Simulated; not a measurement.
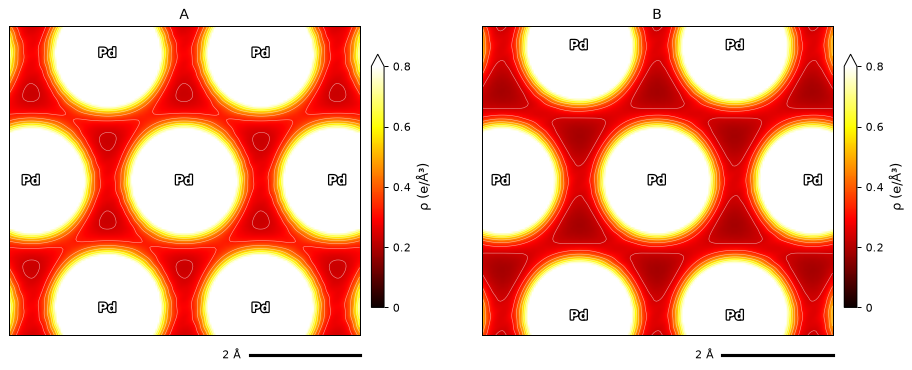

Pd. The valence pseudo-density of two cells that differ in size and shape, on the (100) plane of each (indices in the axes of the calculation cell), at one length scale and on one colour scale; one has 14.3 and the other 16.1 Å³ an atom.

These are results of an electronic-structure code, DFT PBE, scalar-relativistic, plane waves, PAW, not measurements.

In a PAW calculation such maps are meaningful between the atoms, not at the nuclei.

> Which panel shows the smaller cell, and what does the compression change?

Panel A is the smaller cell, by 11 % in volume. From the larger cell to the smaller, the shortest Pd–Pd contact goes from 2.83 to 2.70 Å, and the density at its midpoint from 0.25 to 0.32 e/Å³; the pressure goes from −7 to 14 GPa.

Timing: of two timed runs behind this (PBE single point), the shorter took 6.7 s of wall time and the longer 11 s, on one thread (processor not recorded). The program was a development build.
